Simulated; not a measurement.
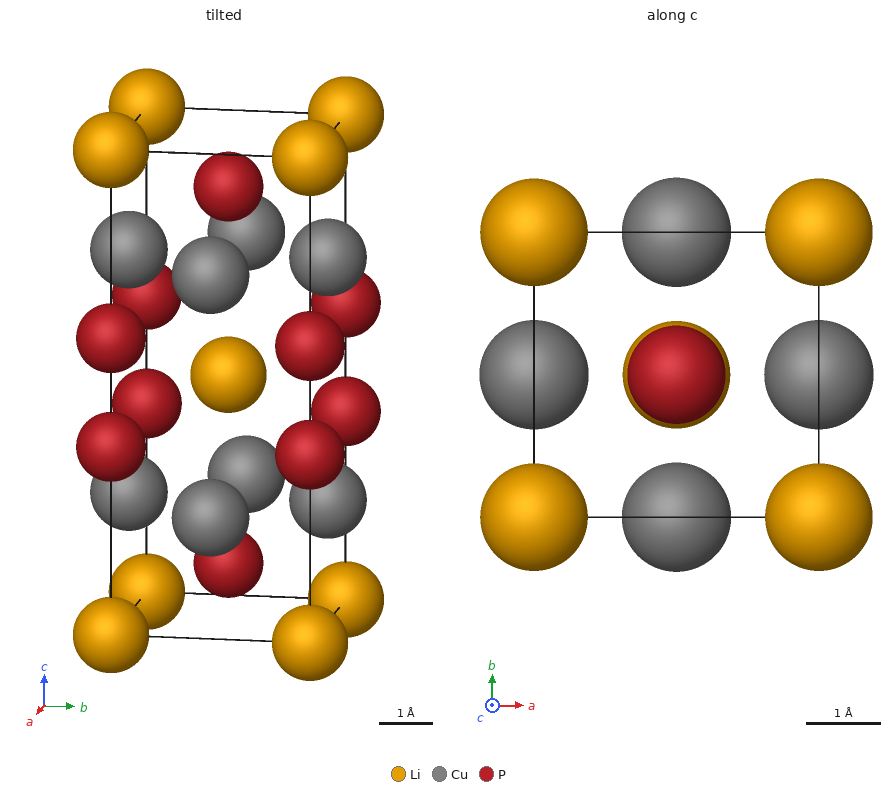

The crystal in a spheres-only representation, seen slightly off an axis and along the c axis. The edges of the conventional unit cell are marked.

The box has a = 3.887 Å, b = 3.887 Å, c = 9.550 Å, α = 90.00°, β = 90.00°, γ = 90.00°.

### Determine the stoichiometry.

LiCu2P2. The cell holds 2 Li, 4 Cu, 4 P, counting shared atoms by their share.

### Lattice type?

Body-centred tetragonal.

### Space group?

I4/mmm (No. 139), with Li on 2a, Cu on 4d and P on 4e.

### Structure type?

ThCr₂Si₂ type.

Its origin is a structure as deposited in the Crystallography Open Database. Earlier steps of the study may have refined or changed the cell and positions. The program was used for an electronic-structure calculation on it.

The run behind this (5 atoms in its input) took 31 s of wall time on 2 threads (processor not recorded). The program was a development build.
